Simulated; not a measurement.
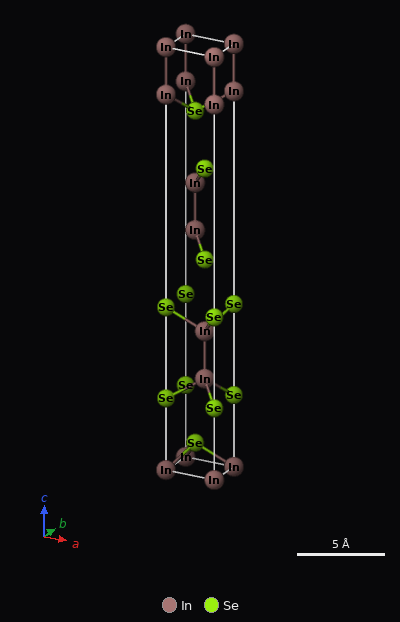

Figure 1. The input geometry (ball-and-stick view of the cell 3 times as large as that of the calculation, set on its symmetry axes, seen slightly off an axis).

# Band-structure calculation, with input and output: InSe

The run: band-structure calculation of InSe (R3m, 4 atoms in the cell). Method and program: DFT LDA, scalar-relativistic, plane waves, PAW, no spin polarisation.

The structure derives from an entry of the Crystallography Open Database. Figures and captions count atoms from 1; the log counts them from 0 in places.

### The program's output
```
basis.fft_grid_basis auto: the FFT boxes are laid along the combinations [[1, 0, -1], [0, 1, -1], [0, 0, 1]] of the cell's own vectors, 4.036, 4.036 and 8.624 Å long. The dense box has 27×27×60 points. Along the cell's own vectors, as sized, it would have 60×60×60, 4.94 times as many. Of the 6 symmetry operations that the crystal satisfies within crystal.symmetry.tolerance (time reversal apart; of a slab, those that keep its plane) the dense box along the cell's own vectors carries 6, and the one as laid loses 4 of those. basis.fft_grid_basis: typed keeps the cell's own vectors: state it where this run's energies or levels are differenced outside the engine with another run's, or held beside a run that keeps those vectors.
scf.n_extra_bands = 10 over 29 filled bands (N_el = 58.0): the run solves 39 bands
Engine: dft, x86_64-unknown-linux-gnu
Pseudopotentials: kind: paw
Pseudopotential: In, paw, valence charge 13, recommended cutoff 420 eV (normal), In.paw
Pseudopotential: Se, paw, valence charge 16, recommended cutoff 420 eV (normal), Se.paw
Functional definition: SPW92
  exchange = slater_x
  correlation = pw_c
Crystal: 4 atoms, lattice volume = 117.157 Å³
Basis set: ecut = 420 eV, 2295 PW (Γ), FFT grids on a1−a3, a2−a3, a3
Bands: 39, of which v1, the nominal top of the filled ones, is band 29 counted from 1 (28 counted from 0)
Symmetry: 6 space group operations
Space group: R3m (ITA 160), of the structure as read, at distance tolerance 4.9e-5 Å
k-points: 189 of 1728 (time reversal used)
Non-local potential: In, projectors of the file, l = 0: 2, l = 1: 2, l = 2: 2, l = 3: 2
Non-local potential: Se, projectors of the file, l = 0: 2, l = 1: 2, l = 2: 3, l = 3: 1
PAW form: soft (Blöchl's): semilocal exchange-correlation on the pseudo side does not see the compensation charge
PAW frozen core: In, regenerated for the run's functional, and the local potential with it (the file was generated under x = pbe(κ = 0.804, μ = 0.2195149727645171), c = pbe(β = 0.06672455060314922))
PAW frozen core: Se, regenerated for the run's functional, and the local potential with it (the file was generated under x = pbe(κ = 0.804, μ = 0.2195149727645171), c = pbe(β = 0.06672455060314922))
PAW one-centre angular grid: In, 590 points (default); XC on 64 Gauss nodes
PAW one-centre angular grid: Se, 590 points (default); XC on 64 Gauss nodes
Initial density: superposition of atomic densities (neutral atoms: chi_scale 0, normalization atom), corrected by the library's trained network
Initial wavefunctions: pseudopotential atomic-orbital guess
Functional: x = slater, c = lda
SCF iter   1: F=—  HF=-21682.724103 eV  |F-HF|=—  |Δ(HF+E_count)|=         —  Δρ=6.73e-3  dr2=5.58e-2  ethr=1.77e-3  ⟨swp⟩=6.8  Hψ=33008  notcnv=0  defer=40
preconditioner: auto → Resta (q_TF=auto, 2.427 Å⁻¹)  ε∞=2.9  [insulator: Δε(μ)=0.095 eV  Ē_g=15.325 eV  σ=0.020 eV  W_gap=1.00  n_scr=30 (ndim 8)  ℏωp=21.1 eV  f_vac=0.082  D(μ)=0.00/eV (n_scr^D=0)  ε∞_Penn≈2.9]
SCF iter   2: F=—  HF=-21682.710295 eV  |F-HF|=—  |Δ(HF+E_count)|=   1.38e-2  Δρ=2.79e-3  dr2=5.33e-3  ethr=9.61e-5  ⟨swp⟩=3.8  Hψ=13748  notcnv=0  defer=799
SCF iter   3: F=—  HF=-21682.709245 eV  |F-HF|=—  |Δ(HF+E_count)|=   1.05e-3  Δρ=1.05e-3  dr2=1.07e-3  ethr=9.19e-6  ⟨swp⟩=2.1  Hψ=11126  notcnv=0  defer=799
SCF iter   4: F=—  HF=-21682.709096 eV  |F-HF|=—  |Δ(HF+E_count)|=   1.48e-4  Δρ=2.81e-4  dr2=8.15e-5  ethr=1.85e-6  ⟨swp⟩=1.8  Hψ=6986  notcnv=0  defer=799
SCF iter   5: F=—  HF=-21682.709103 eV  |F-HF|=—  |Δ(HF+E_count)|=   6.31e-6  Δρ=4.74e-5  dr2=2.59e-6  ethr=1.41e-7  ⟨swp⟩=2.0  Hψ=7398  notcnv=0  defer=799
SCF iter   6: F=—  HF=-21682.709104 eV  |F-HF|=—  |Δ(HF+E_count)|=   1.17e-6  Δρ=9.32e-6  dr2=1.46e-7  ethr=4.47e-9  ⟨swp⟩=3.0  Hψ=12071  notcnv=0  defer=799
SCF iter   7: F=-21682.709104 eV  HF=-21682.709104 eV  |F-HF|=5.41e-9  |Δ(HF+E_count)|=   2.38e-8  Δρ=2.95e-6  dr2=1.58e-8  ethr=1.72e-10  ⟨swp⟩=9.4  Hψ=35989  notcnv=0
SCF 1 converged in 7 iterations: F = -21682.709104 eV  dr2 = 1.58e-8
  greatest PAW one-centre occupation: 1.000 electrons in one spin orbital (limit 2), on the Se atom at site 3 (counted from 0), in its partial waves of l = 2
```

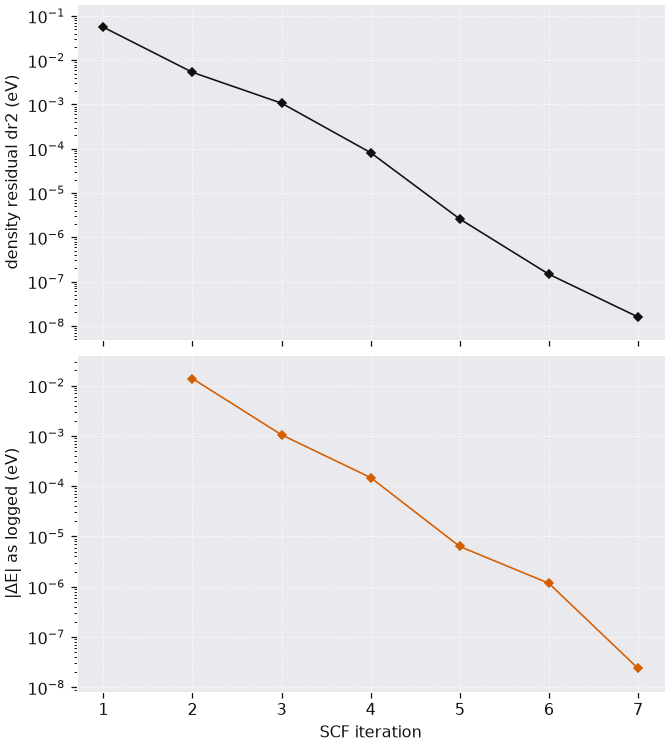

Figure 2. Convergence of the self-consistent field: density residual dr2 and size of the energy change against the SCF iteration. The residual falls at every step.

```
NSCF: frozen V_eff on 101 k-points
NSCF: frozen V_eff on 580 k-points
SCF converged after 7 iterations
Free energy (F): -21682.709104 eV
Harris-Foulkes:  -21682.709104 eV  (|F-HF|=5.41e-9)
Internal energy: -21682.709104 eV  (E = F + TS)
E sigma→0 (E₀):  -21682.709104 eV
Entropy (-TS):   -0.000000 eV (-0.000 meV/atom)
Fermi energy:    7.031082 eV
--- Per-component energies (eV) ---
  E_band       = -934.701223
  E_kinetic    = 724.061751
  E_local      = -7896.886181  (includes V_loc(G=0)·N_el)
  E_nonlocal   = -437.722131
  E_hartree    = 3626.963236
  E_xc         = -633.024930
  E_vxc        = -397.615068  (∫ρ·V_xc dr)
  E_paw        = -11685.199245  (= ΣΔE_a)
  E_vpaw       = -180.468835  (= ΣTr[D̂ρ^β])
  E_aug_tail   = -0.001191  (compensation charges beyond the density's cutoff)
  E_ewald      = -5385.904210
  E_core_change = 5.003797  (= ΣΔE_core)
  E_smearing   = -0.000000  (= −TS)
  E_closure    = 0.000000  (closes the sum)
  Σ components = -21682.709104   (vs F -21682.709104, Δ=0.00e0)
--- Forces (eV/Å), atoms counted from 1 ---
  atom   1  In     0.00000000     0.00000000    -0.10721825
  atom   2  In     0.00000000    -0.00000000     0.10050182
  atom   3  Se     0.00000000    -0.00000000     0.29975119
  atom   4  Se     0.00000000     0.00000000    -0.29299485
  max |Σ_I F_I| component: 3.99e-5 eV/Å
--- Stress (GPa, compression-positive) ---
       -2.376375       0.000000      -0.000000
        0.000000      -2.376375       0.000000
        0.000000       0.000000      -2.467160
  P = ⅓ Tr σ = -2.4066 GPa (-24.066 kbar)
--- Band table (eV; the first three rows and the last of 189) ---
  k-point 0: bands = ["-40.7147", "-40.7147", "-40.7113", "-40.7113", "-40.6874", "-40.6874", "-40.6858", "-40.6858", "-40.6773", "-40.6763", "-7.7895", "-7.5959", "-7.5959", "-7.5087", "-7.5087", "-7.5012", "-7.5012", "-7.3262", "-7.3262", "-7.3083", "-6.6036", "-6.1316", "0.5504", "3.4912", "5.3306", "5.6168", "5.6168", "5.7594", "5.7594", "8.5582", "8.8236", "11.1513", "11.1513", "11.9688", "12.2725", "12.2725", "14.2882", "15.5112", "15.9757"]
  k-point 1: bands = ["-40.7147", "-40.7146", "-40.7113", "-40.7112", "-40.6874", "-40.6874", "-40.6858", "-40.6858", "-40.6773", "-40.6763", "-7.7894", "-7.6253", "-7.5950", "-7.5381", "-7.5039", "-7.5033", "-7.4977", "-7.3486", "-7.3268", "-7.2763", "-6.5243", "-6.0689", "0.6017", "3.3507", "4.9746", "5.4566", "5.5234", "5.6887", "5.7859", "8.7089", "9.2084", "10.7392", "11.2195", "11.8819", "12.1785", "12.4330", "14.3932", "15.0812", "15.8538"]
  k-point 2: bands = ["-40.7147", "-40.7146", "-40.7112", "-40.7112", "-40.6874", "-40.6874", "-40.6858", "-40.6858", "-40.6773", "-40.6763", "-7.7942", "-7.6858", "-7.6067", "-7.5933", "-7.5086", "-7.4908", "-7.4870", "-7.3651", "-7.3283", "-7.2395", "-6.3153", "-5.8988", "0.7337", "2.9510", "4.1929", "5.1954", "5.2985", "5.4942", "5.8918", "8.8915", "9.4942", "10.4598", "11.3617", "11.3727", "12.5739", "12.8100", "13.7146", "15.1068", "15.8209"]
  k-point 188: bands = ["-40.7147", "-40.7147", "-40.7113", "-40.7113", "-40.6874", "-40.6874", "-40.6858", "-40.6858", "-40.6773", "-40.6763", "-7.7896", "-7.5962", "-7.5962", "-7.5085", "-7.5085", "-7.5013", "-7.5013", "-7.3260", "-7.3260", "-7.3194", "-6.4635", "-6.2806", "0.9205", "2.5650", "5.5457", "5.5457", "5.8395", "5.8395", "6.9795", "7.0827", "8.9212", "11.0495", "11.0495", "12.4255", "12.4255", "12.6438", "14.6820", "15.5846", "15.5846"]
--- Löwdin populations: 4 sites ---
  site symbol       q [e]
     0     In     12.7963
     1     In     12.7958
     2     Se     16.1561
     3     Se     16.1497
  spilling = 0.001759 (of n_electrons = 58.000000)
--- Bader charges: 4 sites ---
  site symbol  charge [e]  shift [e]
     0     In      0.6306     0.0015
     1     In      0.6299     0.0015
     2     Se     -0.6298     0.0015
     3     Se     -0.6307     0.0015
  estimated error of the sums over rays = 3.0e-4 e
```

### File bader_charges.tsv
```
# site	symbol	x_ang	y_ang	z_ang	partial_charge_e	electrons	volume_ang3	relative_density_drop	shared_charge_e	partial_wave_shift_e
# quadrature_error_electrons = 3.0e-4
0	In	0.0000	0.0000	0.0012	0.63057	48.36943	25.63	-	0.63057	0.00151
1	In	0.0000	0.0000	2.7943	0.62994	48.37006	25.76	-	0.62994	0.00152
2	Se	0.0000	0.0000	15.3231	-0.62977	34.62977	33.03	-	-0.62977	0.00151
3	Se	0.0000	0.0000	20.6837	-0.63073	34.63073	32.74	-	-0.63073	0.00152
```

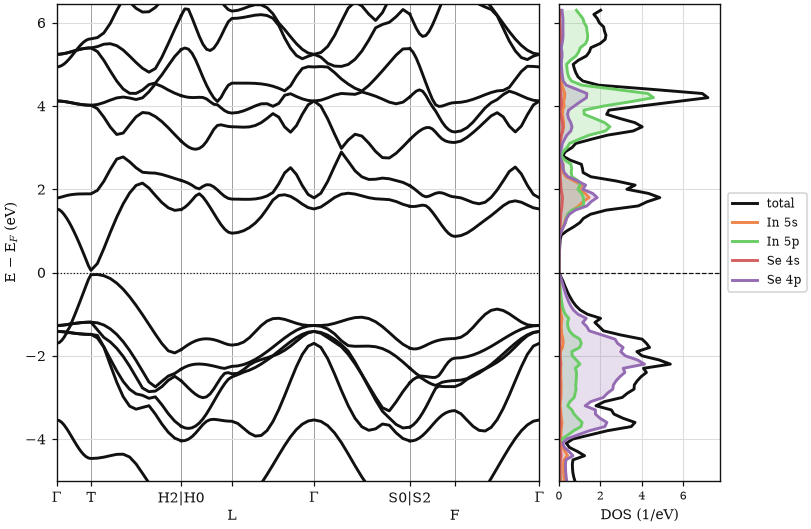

Figure 3. Band structure along Γ–T–H2|H0–L–Γ–S0|S2–F–Γ and density of states (projected on Löwdin-orthogonalised atomic shells), with energies from the Fermi level. There is a gap of 0.10 eV on this path, direct, at T.

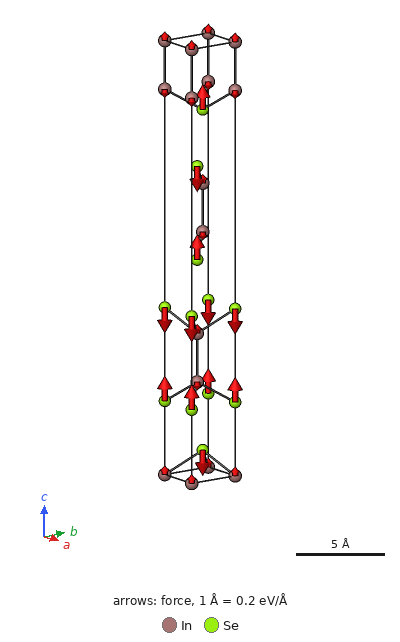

Figure 4. Forces on the atoms as red arrows (ball-and-stick view of the cell 3 times as large as that of the calculation, set on its symmetry axes, seen slightly off an axis). The largest act on Se3 (0.30 eV/Å); Se4 (0.29 eV/Å); In1 (0.11 eV/Å); In2 (0.10 eV/Å). Atoms are counted from 1 in the order of the input and aren't labelled in the picture. The geometry is not a stationary point of this energy.

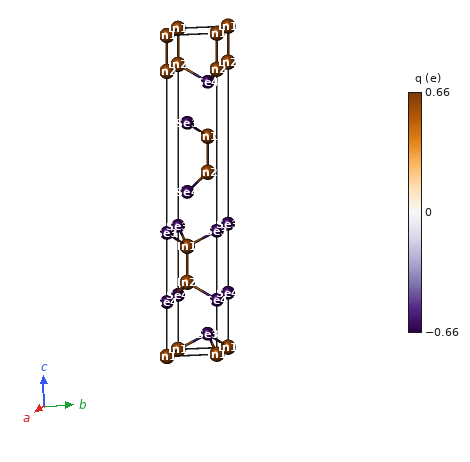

Figure 5. Bader charges, as the colour of each atom (ball-and-stick view of the cell 3 times as large as that of the calculation, set on its symmetry axes, seen slightly off an axis; atoms are numbered from 1 in the order of the input). By element: In +0.63 and Se −0.63 e.

The run was set up as follows.

### Input
```yaml
crystal:
  lattice:
    - [2.018197225, 1.1652067111, 8.3033250854]
    - [-2.018197225, 1.1652067111, 8.3033250854]
    - [0.0, -2.3304134223, 8.3033250854]
  atoms:
    - { symbol: In, position: [4.75051e-05, 4.75051e-05, 4.75051e-05] }
    - { symbol: In, position: [0.112176689, 0.112176689, 0.112176689] }
    - { symbol: Se, position: [0.6151385375, 0.6151385375, 0.6151385375] }
    - { symbol: Se, position: [0.8303372684, 0.8303372684, 0.8303372684] }
basis:
  ecutwfc: 420
kpoints:
  mp_grid: { grid: [12, 12, 12] }
  band_path:
    path:
      - [[0.0, 0.0, 0.0], [-0.5, -0.5, -0.5], [-0.5, -0.17979503, -0.82020497]]
      - [[-0.17979503, 0.17979503, -0.5], [0.0, 0.0, -0.5], [0.0, 0.0, 0.0], [0.0, 0.33989752, -0.33989752]]
      - [[-0.33989752, 0.0, -0.66010248], [-0.5, 0.0, -0.5], [0.0, 0.0, 0.0]]
    npoints: 14
hamiltonian:
  xc: lda
scf:
  occupations: { method: gaussian, width: 0.02 }
  n_extra_bands: 10
output:
  forces: true
  stress: true
  eigenvalues: true
  populations: true
  dos: { projected: true, de: 0.02, nscf_kmesh: { grid: [18, 18, 18] } }
  bader: true
```

Launched with:
```bash
dft run input.yaml --threads 1 --pin off --max-ram 2560MiB --backend cpu --events-out ev --progress --plain --runs-dir out
```

### Results in brief

```csv
quantity,value
outcome,converged
space group (tolerance 0.01 Å),R3m (160)
electrons treated,58
free energy,−21682.7091 eV
Fermi energy,7.031 eV
gap on the k-point mesh,0.10 eV
gap on the band path,0.10 eV
pressure,−2.41 GPa
largest force (length of the vector),0.300 eV/Å
hardware,"1 thread of Intel Xeon @ 2.50GHz (Skylake/Cascade Lake), 189 GiB of memory available, shared host"
wall time,9.7 min
peak memory,1.6 GiB
```
